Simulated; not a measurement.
# WN2: normal modes

This session takes WN2 and sets out to relax the cell and compute the harmonic modes.

Computed with an electronic-structure code (DFT PBEsol, scalar-relativistic, plane waves, PAW, unless a step's input says otherwise).

1 further run of the same task is left out (it didn't finish).

## (1) The starting structure

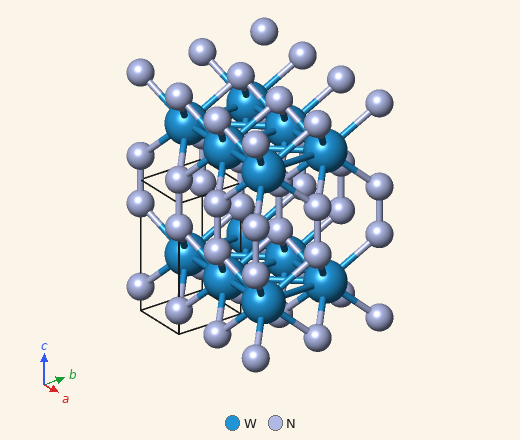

The starting structure, seen slightly off an axis (tungsten blue, nitrogen light blue). 3×2×2 cells are drawn. Atoms on the faces are drawn again on the opposite ones.

Structure file:

```cif
data_structure
_symmetry_space_group_name_H-M 'P 1'
_symmetry_Int_Tables_number 1
_cell_length_a 2.9164
_cell_length_b 2.9164
_cell_length_c 3.9011
_cell_angle_alpha 90.000
_cell_angle_beta 90.000
_cell_angle_gamma 120.000
_cell_volume 28.74
loop_
_atom_site_label
_atom_site_type_symbol
_atom_site_fract_x
_atom_site_fract_y
_atom_site_fract_z
_atom_site_occupancy
W1 W 0.66667 0.33333 0.50000 1
N1 N 0.00000 0.00000 0.81825 1
N2 N 0.00000 0.00000 0.18175 1
```

Source of the structure: the Materials Project (structure only).

## (2) Probe: one point at the start

Input file input.yaml:

```yaml
crystal:
  lattice:
    - [2.9164117219, 0.0, 0.0]
    - [-1.4582058609, 2.525686639, 0.0]
    - [0.0, 0.0, 3.90110873]
  atoms:
    - { symbol: W, position: [0.66666667, 0.33333333, 0.5] }
    - { symbol: "N", position: [0.0, 0.0, 0.81824904] }
    - { symbol: "N", position: [0.0, 0.0, 0.18175096] }
basis:
  ecutwfc: 420
kpoints:
  mp_grid: { grid: [6, 6, 6] }
hamiltonian:
  xc: pbesol
scf:
  occupations: { method: gaussian, width: 0.1 }
output:
  forces: true
  stress: true
  eigenvalues: true
```

The run is started by

```
dft run input.yaml --threads 2 --pin off --max-ram 5120MiB --backend cpu --events-out ev --progress --plain --runs-dir out
```

Output, cut to the lines that bear on the results:

```text
Warning: RAYON_NUM_THREADS=2 ignored (pool sized by the plan → 2); use --threads N
[...]
Pseudopotentials: kind: paw
Pseudopotential: W, paw, valence charge 14, recommended cutoff 420 eV (normal), W.paw
Pseudopotential: N, paw, valence charge 5, recommended cutoff 420 eV (normal), N.paw
Functional definition: PBEsol
[...]
Crystal: 3 atoms, lattice volume = 28.735 Å³
Basis set: ecut = 420 eV, 565 PW (Γ), exchange–correlation on 40×40×54 points (8 copies of the dense FFT grid, shifted against one another)
Bands: 16, of which v1, the nominal top of the filled ones, is band 12 counted from 1 (11 counted from 0)
Symmetry: 12 space group operations
Space group: P-6m2 (ITA 187), of the structure as read, at distance tolerance 3.1e-5 Å
k-points: 28 of 216 (time reversal used)
[...]
SCF iter   1: F=—  HF=-11014.952495 eV  |F-HF|=—  |Δ(HF+E_count)|=         —  Δρ=1.98e-2  dr2=1.01e-1  ethr=1.77e-3  ⟨swp⟩=5.6  Hψ=2359  notcnv=0
[...]
SCF iter   6: F=-11014.933997 eV  HF=-11014.933997 eV  |F-HF|=4.00e-10  |Δ(HF+E_count)|=   5.41e-9  Δρ=7.94e-6  dr2=5.06e-9  ethr=4.17e-10  ⟨swp⟩=6.4  Hψ=2086  notcnv=0
[...]
SCF converged after 6 iterations
Free energy (F): -11014.933997 eV
[...]
E sigma→0 (E₀):  -11014.933997 eV
Fermi energy:    18.176431 eV
[...]
--- Forces (eV/Å), atoms counted from 1 ---
  atom   1  W      0.00000000     0.00000000     0.00000000
  atom   2  N     -0.00000000     0.00000000    -0.01283566
  atom   3  N     -0.00000000     0.00000000     0.01283566
[...]
--- Stress (GPa, compression-positive) ---
       -6.112177       0.000000       0.000000
        0.000000      -6.112177       0.000000
        0.000000       0.000000      -5.851583
  P = ⅓ Tr σ = -6.0253 GPa (-60.253 kbar)
--- Band table (eV; the first three rows and the last of 28) ---
  k-point 0: bands = ["-57.1317", "-21.3724", "-21.1534", "-21.1534", "-3.1433", "5.6451", "6.2811", "11.4482", "11.4482", "15.4401", "15.4401", "16.3664", "18.8860", "18.8860", "21.0100", "21.8261"]
[...]
```

Run time: 0.95 s. Hardware: 2 threads of Arm Neoverse V1, shared host; peak memory 0.28 GiB.

The probe gives pressure -6.0 GPa, largest force 0.01 eV/Å, gap on this mesh 1.24 eV. The gap decides the next run's mesh: 12×12×8 points and a smearing of 0.02 eV.

## (3) The relaxation

Changes to input.yaml since step 2:

```diff
@@ -12,3 +12,3 @@
 kpoints:
-  mp_grid: { grid: [6, 6, 6] }
+  mp_grid: { grid: [12, 12, 8] }
 hamiltonian:
@@ -16,3 +16,3 @@
 scf:
-  occupations: { method: gaussian, width: 0.1 }
+  occupations: { method: gaussian, width: 0.02 }
 output:
@@ -21 +21,6 @@
   eigenvalues: true
+relax:
+  adjacent_minimum: "off"
+  f_tol: 0.005
+  max_steps: 80
+  cell: { stress_tol: 0.05 }
```

The run is started by

```
dft run input.yaml --threads 2 --pin off --max-ram 5120MiB --backend cpu --events-out ev --progress --plain --runs-dir out
```

Output:

```text
Warning: RAYON_NUM_THREADS=2 ignored (pool sized by the plan → 2); use --threads N
Engine: dft, aarch64-unknown-linux-gnu
Pseudopotentials: kind: paw
Pseudopotential: W, paw, valence charge 14, recommended cutoff 420 eV (normal), W.paw
Pseudopotential: N, paw, valence charge 5, recommended cutoff 420 eV (normal), N.paw
Functional definition: PBEsol
  exchange = pbesol_x
  correlation = pbesol_c
Crystal: 3 atoms, lattice volume = 28.735 Å³
Basis set: ecut = 420 eV, 565 PW (Γ), exchange–correlation on 40×40×54 points (8 copies of the dense FFT grid, shifted against one another)
Bands: 16, of which v1, the nominal top of the filled ones, is band 12 counted from 1 (11 counted from 0)
Symmetry: 12 space group operations
Space group: P-6m2 (ITA 187), of the structure as read, at distance tolerance 3.1e-5 Å
k-points: 95 of 1152 (time reversal used)
Non-local potential: W, projectors of the file, l = 0: 3, l = 1: 2, l = 2: 2, l = 3: 1
Non-local potential: N, projectors of the file, l = 0: 2, l = 1: 2, l = 2: 1
PAW form: soft (Blöchl's): semilocal exchange-correlation on the pseudo side does not see the compensation charge
PAW frozen core: W, regenerated for the run's functional, and the local potential with it (the file was generated under x = pbe(κ = 0.804, μ = 0.2195149727645171), c = pbe(β = 0.06672455060314922))
PAW frozen core: N, regenerated for the run's functional, and the local potential with it (the file was generated under x = pbe(κ = 0.804, μ = 0.2195149727645171), c = pbe(β = 0.06672455060314922))
PAW one-centre angular grid: W, 590 points (default); XC on 64 Gauss nodes
PAW one-centre angular grid: N, 110 points (default); XC on 64 Gauss nodes
Initial density: superposition of atomic densities (neutral atoms: chi_scale 0, normalization atom), corrected by the library's trained network
Initial wavefunctions: pseudopotential atomic-orbital guess
Functional: x = pbesol(κ = 0.804, μ = 0.12345679012345678), c = pbesol(β = 0.046)
SCF iter   1: F=—  HF=-11014.952811 eV  |F-HF|=—  |Δ(HF+E_count)|=         —  Δρ=1.99e-2  dr2=1.02e-1  ethr=1.77e-3  ⟨swp⟩=6.2  Hψ=8080  notcnv=0
preconditioner: auto → none  [insulator: Δε(μ)=1.136 eV  Ē_g=11.796 eV  σ=0.020 eV  W_gap=1.00  n_scr=8 (ndim 8)  ℏωp=27.7 eV  f_vac=0.001  D(μ)=0.00/eV (n_scr^D=0)  ε∞_Penn≈6.5]
SCF iter   2: F=—  HF=-11014.936322 eV  |F-HF|=—  |Δ(HF+E_count)|=   1.65e-2  Δρ=7.22e-3  dr2=1.40e-2  ethr=4.25e-4  ⟨swp⟩=2.0  Hψ=2583  notcnv=0
SCF iter   3: F=—  HF=-11014.934161 eV  |F-HF|=—  |Δ(HF+E_count)|=   2.16e-3  Δρ=9.07e-4  dr2=1.21e-4  ethr=5.82e-5  ⟨swp⟩=2.5  Hψ=2345  notcnv=0
SCF iter   4: F=—  HF=-11014.934156 eV  |F-HF|=—  |Δ(HF+E_count)|=   5.09e-6  Δρ=1.41e-4  dr2=5.22e-6  ethr=5.05e-7  ⟨swp⟩=2.2  Hψ=2296  notcnv=0
SCF iter   5: F=—  HF=-11014.934153 eV  |F-HF|=—  |Δ(HF+E_count)|=   2.75e-6  Δρ=3.96e-5  dr2=1.63e-7  ethr=2.18e-8  ⟨swp⟩=2.0  Hψ=2210  notcnv=0
SCF iter   6: F=-11014.934153 eV  HF=-11014.934153 eV  |F-HF|=9.50e-10  |Δ(HF+E_count)|=   1.65e-8  Δρ=8.16e-6  dr2=4.92e-9  ethr=4.17e-10  ⟨swp⟩=6.0  Hψ=6900  notcnv=0
SCF 1 converged in 6 iterations: F = -11014.934153 eV  dr2 = 4.92e-9
relax step   1: F+E_penalty+E_count = -11014.93415317 eV  Δ(F+E_penalty+E_count) = +0.000e0 eV  max|allowed force component| = 8.352e-3 eV/Å  Δτ_max = 0.0000 Å  P = -6.062 GPa  Ω = 28.735 Å³  (6 SCF iters, dr2 threshold 1.00e-7 eV, accepted)
Crystal: 3 atoms, lattice volume = 28.078 Å³
Basis set: ecut = 420 eV, 553 PW (Γ), exchange–correlation on 40×40×54 points (8 copies of the dense FFT grid, shifted against one another)
Initial density: handed on by an earlier stage of this run
Initial wavefunctions: those handed on with the density
iter 1 solved again at ethr=1.21e-5 eV; its pass at ethr=3.10e-3 eV (dr2=2.90e-3 eV) is discarded
SCF iter   1: F=—  HF=-11014.943934 eV  |F-HF|=—  |Δ(HF+E_count)|=         —  Δρ=3.27e-3  dr2=3.35e-3  ethr=1.21e-5  ⟨swp⟩=1.9  Hψ=10604  notcnv=0
preconditioner: auto → none  [insulator: Δε(μ)=1.105 eV  Ē_g=12.082 eV  σ=0.020 eV  W_gap=1.00  n_scr=8 (ndim 8)  ℏωp=28.0 eV  f_vac=0.000  D(μ)=0.00/eV (n_scr^D=0)  ε∞_Penn≈6.4]
SCF iter   2: F=—  HF=-11014.942781 eV  |F-HF|=—  |Δ(HF+E_count)|=   1.15e-3  Δρ=9.85e-4  dr2=1.43e-4  ethr=1.21e-5  ⟨swp⟩=2.0  Hψ=2607  notcnv=0
SCF iter   3: F=—  HF=-11014.942784 eV  |F-HF|=—  |Δ(HF+E_count)|=   2.77e-6  Δρ=3.51e-4  dr2=1.39e-5  ethr=5.94e-7  ⟨swp⟩=2.7  Hψ=2641  notcnv=0
iter 4 did not close the SCF: its close was put off for the readings that it lacked (scf_convergence_deferred on its scf_iter line)
SCF iter   4: F=-11014.942790 eV  HF=-11014.942790 eV  |F-HF|=9.41e-8  |Δ(HF+E_count)|=   5.68e-6  Δρ=3.99e-5  dr2=1.66e-7  ethr=5.80e-8  ⟨swp⟩=2.1  Hψ=2318  notcnv=0
iter 5 did not close the SCF: its close was put off for the readings that it lacked (scf_convergence_deferred on its scf_iter line)
SCF iter   5: F=-11014.942790 eV  HF=-11014.942790 eV  |F-HF|=6.95e-10  |Δ(HF+E_count)|=   1.17e-7  Δρ=6.78e-6  dr2=6.31e-9  ethr=6.91e-10  ⟨swp⟩=2.6  Hψ=2647  notcnv=0
SCF iter   6: F=-11014.942790 eV  HF=-11014.942790 eV  |F-HF|=2.36e-11  |Δ(HF+E_count)|=   2.73e-9  Δρ=8.43e-7  dr2=1.10e-10  ethr=2.63e-11  ⟨swp⟩=1.9  Hψ=4800  notcnv=0
SCF 2 converged in 6 iterations: F = -11014.942790 eV  dr2 = 1.10e-10
relax step   2: F+E_penalty+E_count = -11014.94278998 eV  Δ(F+E_penalty+E_count) = -8.637e-3 eV  max|allowed force component| = 1.186e-1 eV/Å  Δτ_max = 0.0028 Å  P = +1.771 GPa  Ω = 28.078 Å³  energy of the carried Pulay correction = +2.898e-3 eV  (6 SCF iters, dr2 threshold 3.00e-7 eV, accepted)
Crystal: 3 atoms, lattice volume = 28.265 Å³
iter 1 solved again at ethr=1.48e-6 eV; its pass at ethr=3.10e-3 eV (dr2=3.55e-4 eV) is discarded
SCF iter   1: F=—  HF=-11014.945605 eV  |F-HF|=—  |Δ(HF+E_count)|=         —  Δρ=1.19e-3  dr2=3.74e-4  ethr=1.48e-6  ⟨swp⟩=2.3  Hψ=10734  notcnv=0
preconditioner: auto → none  [insulator: Δε(μ)=1.146 eV  Ē_g=12.046 eV  σ=0.020 eV  W_gap=1.00  n_scr=8 (ndim 8)  ℏωp=27.9 eV  f_vac=0.001  D(μ)=0.00/eV (n_scr^D=0)  ε∞_Penn≈6.4]
SCF iter   2: F=—  HF=-11014.945506 eV  |F-HF|=—  |Δ(HF+E_count)|=   9.89e-5  Δρ=5.12e-4  dr2=2.95e-5  ethr=1.48e-6  ⟨swp⟩=2.0  Hψ=2136  notcnv=0
SCF iter   3: F=—  HF=-11014.945505 eV  |F-HF|=—  |Δ(HF+E_count)|=   1.11e-6  Δρ=1.54e-4  dr2=1.98e-6  ethr=1.23e-7  ⟨swp⟩=2.2  Hψ=2308  notcnv=0
iter 4 did not close the SCF: its close was put off for the readings that it lacked (scf_convergence_deferred on its scf_iter line)
SCF iter   4: F=-11014.945506 eV  HF=-11014.945506 eV  |F-HF|=1.64e-8  |Δ(HF+E_count)|=   4.66e-7  Δρ=1.83e-5  dr2=2.17e-8  ethr=8.26e-9  ⟨swp⟩=2.3  Hψ=2272  notcnv=0
iter 5 did not close the SCF: its close was put off for the readings that it lacked (scf_convergence_deferred on its scf_iter line)
SCF iter   5: F=-11014.945506 eV  HF=-11014.945506 eV  |F-HF|=2.76e-10  |Δ(HF+E_count)|=   1.85e-8  Δρ=2.28e-6  dr2=5.21e-10  ethr=9.04e-11  ⟨swp⟩=2.8  Hψ=2592  notcnv=0
SCF iter   6: F=-11014.945506 eV  HF=-11014.945506 eV  |F-HF|=3.64e-12  |Δ(HF+E_count)|=  3.47e-10  Δρ=2.19e-7  dr2=5.77e-12  ethr=2.17e-12  ⟨swp⟩=1.1  Hψ=4122  notcnv=0
SCF 3 converged in 6 iterations: F = -11014.945506 eV  dr2 = 5.77e-12
relax step   3: F+E_penalty+E_count = -11014.94550573 eV  Δ(F+E_penalty+E_count) = -2.716e-3 eV  max|allowed force component| = 6.757e-2 eV/Å  Δτ_max = 0.0019 Å  P = -0.109 GPa  Ω = 28.265 Å³  energy of the carried Pulay correction = +2.065e-3 eV  (6 SCF iters, dr2 threshold 3.00e-7 eV, accepted)
[... 14 lines left out ...]
relax step   4: F+E_penalty+E_count = -11014.94557114 eV  Δ(F+E_penalty+E_count) = -6.540e-5 eV  max|allowed force component| = 4.797e-2 eV/Å  Δτ_max = 0.0004 Å  P = -0.058 GPa  Ω = 28.260 Å³  energy of the carried Pulay correction = +2.089e-3 eV  (6 SCF iters, dr2 threshold 2.85e-7 eV, accepted)
[... 13 lines left out ...]
relax step   5: F+E_penalty+E_count = -11014.94564305 eV  Δ(F+E_penalty+E_count) = -7.191e-5 eV  max|allowed force component| = 7.608e-5 eV/Å  Δτ_max = 0.0008 Å  P = +0.006 GPa  Ω = 28.252 Å³  energy of the carried Pulay correction = +2.121e-3 eV  (6 SCF iters, dr2 threshold 1.44e-7 eV, accepted)
[... 10 lines left out ...]
relax step   6: F+E_penalty+E_count = -11014.94351340 eV  Δ(F+E_penalty+E_count) = +2.130e-3 eV  max|allowed force component| = 4.915e-4 eV/Å  Δτ_max = 0.0000 Å  P = -0.103 GPa  Ω = 28.252 Å³  stress off target by 2.23e-1 GPa  SCF on the basis re-selected at this cell (its energy is not comparable with the rows above)  (6 SCF iters)
[... 15 lines left out ...]
relax step   7: F+E_penalty+E_count = -11014.94353806 eV  Δ(F+E_penalty+E_count) = -2.466e-5 eV  max|allowed force component| = 8.389e-5 eV/Å  Δτ_max = 0.0001 Å  P = +0.001 GPa  Ω = 28.246 Å³  energy of the carried Pulay correction = +2.035e-5 eV  (6 SCF iters, dr2 threshold 1.24e-7 eV, accepted)
iter 1 solved again at ethr=1.58e-7 eV; its pass at ethr=3.10e-3 eV (dr2=3.80e-5 eV) is discarded
SCF iter   1: F=—  HF=-11014.943525 eV  |F-HF|=—  |Δ(HF+E_count)|=         —  Δρ=2.44e-6  dr2=9.13e-10  ethr=1.58e-7  ⟨swp⟩=3.6  Hψ=11740  notcnv=0
eigensolver tolerance schedule: the retry pair's looser diagonalisation over-reported the residual by 41643.45 of it (diagonalisation noise at an unbounded share of the residual, at the tolerance the schedule requests for it); recorded, not acted on — ethr = c·dr2/N_el stays at c = 1.0e-1
SCF iter   2: F=—  HF=-11014.943522 eV  |F-HF|=—  |Δ(HF+E_count)|=   3.78e-6  Δρ=1.48e-6  dr2=4.03e-10  ethr=3.80e-12  ⟨swp⟩=4.0  Hψ=4266  notcnv=0
SCF iter   3: F=—  HF=-11014.943522 eV  |F-HF|=—  |Δ(HF+E_count)|=  9.64e-11  Δρ=8.83e-7  dr2=1.19e-10  ethr=1.68e-12  ⟨swp⟩=2.0  Hψ=2152  notcnv=0
iter 4 did not close the SCF: its close was put off for the readings that it lacked (scf_convergence_deferred on its scf_iter line)
SCF iter   4: F=-11014.943522 eV  HF=-11014.943522 eV  |F-HF|=1.82e-12  |Δ(HF+E_count)|=  2.18e-11  Δρ=1.19e-7  dr2=9.46e-13  ethr=1.00e-12  ⟨swp⟩=2.4  Hψ=2105  notcnv=0
iter 5 did not close the SCF: its close was put off for the readings that it lacked (scf_convergence_deferred on its scf_iter line)
SCF iter   5: F=-11014.943522 eV  HF=-11014.943522 eV  |F-HF|=7.28e-12  |Δ(HF+E_count)|=  7.28e-12  Δρ=8.26e-8  dr2=1.34e-12  ethr=1.00e-12  ⟨swp⟩=1.0  Hψ=1520  notcnv=0
iter 6 did not close the SCF: its close was put off for the readings that it lacked (scf_convergence_deferred on its scf_iter line)
SCF iter   6: F=-11014.943522 eV  HF=-11014.943522 eV  |F-HF|=5.46e-12  |Δ(HF+E_count)|=    0.00e0  Δρ=5.76e-8  dr2=6.18e-13  ethr=1.00e-12  ⟨swp⟩=1.0  Hψ=1520  notcnv=0
iter 7 did not close the SCF: its close was put off for the readings that it lacked (scf_convergence_deferred on its scf_iter line)
SCF iter   7: F=-11014.943522 eV  HF=-11014.943522 eV  |F-HF|=7.28e-12  |Δ(HF+E_count)|=    0.00e0  Δρ=3.39e-8  dr2=2.16e-13  ethr=1.00e-12  ⟨swp⟩=1.0  Hψ=1520  notcnv=0
SCF iter   8: F=-11014.943522 eV  HF=-11014.943522 eV  |F-HF|=5.46e-12  |Δ(HF+E_count)|=  3.64e-12  Δρ=1.62e-8  dr2=4.75e-14  ethr=1.00e-12  ⟨swp⟩=3.2  Hψ=5306  notcnv=0
SCF 8 converged in 8 iterations: F = -11014.943522 eV  dr2 = 4.75e-14
relax step   8: F+E_penalty+E_count = -11014.94352154 eV  Δ(F+E_penalty+E_count) = +1.652e-5 eV  max|allowed force component| = 1.001e-4 eV/Å  Δτ_max = 0.0000 Å  P = +0.001 GPa  Ω = 28.246 Å³  stress off target by 1.44e-3 GPa  SCF on the basis re-selected at this cell (its energy is not comparable with the rows above)  (8 SCF iters)
basis re-selected at this cell: Δ(F+E_penalty+E_count) = +1.652e-5 eV, ΔP = -0.001 GPa vs the last step (what re-selecting the basis moved, of the pressure what is left beyond the Pulay correction that the steps carried, after the strain that the cell walked since its last selection, with what the two solves' SCF thresholds leave and, on support functions, any second-order correction that the steps lacked; it is no measure of the basis error at this ecutwfc). This SCF's stress stands 1.44e-3 GPa from its target on what of the cell is left free (relax.cell.stress_tol is 5.00e-2 GPa) and its largest allowed force component is 1.00e-4 eV/Å (relax.f_tol is 5.00e-3 eV/Å): within both
SCF converged after 8 iterations
Free energy (F): -11014.943522 eV
Harris-Foulkes:  -11014.943522 eV  (|F-HF|=5.46e-12)
Internal energy: -11014.943522 eV  (E = F + TS)
E sigma→0 (E₀):  -11014.943522 eV
Fermi energy:    18.526619 eV
--- Per-component energies (eV) ---
  E_band       = -82.469340
  E_kinetic    = 715.984157
  E_local      = -1048.958008  (includes V_loc(G=0)·N_el)
  E_nonlocal   = 92.998527
  E_hartree    = 357.176692
  E_xc         = -384.849504
  E_vxc        = -391.400115  (∫ρ·V_xc dr)
  E_paw        = -8680.928797  (= ΣΔE_a)
  E_vpaw       = -165.447412  (= ΣTr[D̂ρ^β])
  E_aug_tail   = 0.000122  (compensation charges beyond the density's cutoff)
  E_ewald      = -2066.644701
  E_core_change = 0.277990  (= ΣΔE_core)
  E_smearing   = -0.000000  (= −TS)
  E_closure    = 0.000000  (closes the sum)
  Σ components = -11014.943522   (vs F -11014.943522, Δ=0.00e0)
--- Forces (eV/Å), atoms counted from 1 ---
  atom   1  W      0.00000000    -0.00000000     0.00000000
  atom   2  N      0.00000000    -0.00000000     0.00010013
  atom   3  N      0.00000000    -0.00000000    -0.00010013
  max |Σ_I F_I| component: 7.77e-16 eV/Å
--- Stress (GPa, compression-positive) ---
        0.000288       0.000000       0.000000
        0.000000       0.000288       0.000000
        0.000000       0.000000       0.001438
  P = ⅓ Tr σ = 0.0007 GPa (0.007 kbar)
--- Band table (eV; the first three rows and the last of 95) ---
  k-point 0: bands = ["-56.7279", "-20.9910", "-20.7406", "-20.7406", "-2.9430", "5.9897", "6.5098", "11.7523", "11.7523", "15.8048", "15.8048", "16.6897", "19.2560", "19.2560", "21.4669", "22.2823"]
  k-point 1: bands = ["-56.7278", "-20.9972", "-20.7404", "-20.7404", "-2.8230", "4.6925", "7.9171", "11.8389", "11.8389", "15.4530", "15.4530", "16.5691", "19.5831", "19.5831", "21.5219", "22.2382"]
  k-point 2: bands = ["-56.7277", "-21.0121", "-20.7398", "-20.7398", "-2.4970", "3.3535", "9.5942", "12.0935", "12.0935", "14.7156", "14.7156", "16.1028", "20.1364", "20.1364", "21.7845", "22.2422"]
  k-point 94: bands = ["-56.6542", "-21.4290", "-21.3116", "-20.8148", "-1.4763", "4.4013", "8.9107", "10.3592", "11.6756", "14.0879", "14.1951", "17.9497", "19.5539", "19.8121", "22.3172", "23.6937"]
--- Relaxed structure (6 steps of the walk, 6 accepted, 2 SCFs on fresh bases) ---
  F+E_penalty+E_count = -11014.94352154 eV   max|allowed force component| = 1.001e-4 eV/Å   (the final SCF, on the basis selected at the relaxed cell)
  cell:  # Å, volume = 28.2463 Å³
    - [2.8959440897415814, -2.8664850783820984e-11, 0.0]
    - [-1.4479720448459659, 2.507961149669944, 0.0]
    - [0.0, 0.0, 3.8891200435957183]
  atoms:
    - { symbol: W, position: [0.6666666666666666, 0.3333333333333333, 0.5] }
    - { symbol: N, position: [-8.635067971604497e-17, 6.167905696957427e-17, 0.818763288696941] }
    - { symbol: N, position: [-8.635067971604497e-17, 6.167905696957427e-17, 0.18123671130305882] }
```

Wall time 23 s (2 threads of Arm Neoverse V1, shared host); peak memory 0.36 GiB.

Relaxation path:

| step | energy from step 1 (eV/cell) | largest force component (eV/Å) | pressure (GPa) | volume (Å³) |
| --- | --- | --- | --- | --- |
| 1 | 0.0000 | 0.0084 | -6.06 | 28.74 |
| 2 | -0.0086 | 0.1186 | 1.77 | 28.08 |
| 3 | -0.0114 | 0.0676 | -0.11 | 28.26 |
| 4 | -0.0114 | 0.0480 | -0.06 | 28.26 |
| 5 | -0.0115 | 0.0001 | 0.01 | 28.25 |
| 6 | -0.0094 | 0.0005 | -0.10 | 28.25 |
| 7 | -0.0094 | 0.0001 | 0.00 | 28.25 |
| 8 | -0.0094 | 0.0001 | 0.00 | 28.25 |

Step 1 is the start. Steps 6, 8 each repeat the geometry before them on a plane-wave basis chosen anew, so the energy can jump there without any move.

|  | before | after | change |
| --- | --- | --- | --- |
| a (Å) | 2.916 | 2.896 | -0.7 % |
| b (Å) | 2.916 | 2.896 | -0.7 % |
| c (Å) | 3.901 | 3.889 | -0.3 % |
| volume (Å³/atom) | 9.58 | 9.42 | -1.7 % |
| shortest distance (Å) | 1.418 | 1.410 | -0.6 % |
| space group (0.01 Å) | P-6m2 | P-6m2 | same |

The run keeps the 12 symmetry operations of the start, so it could not have lowered the symmetry.

[end of part 1 of 2]
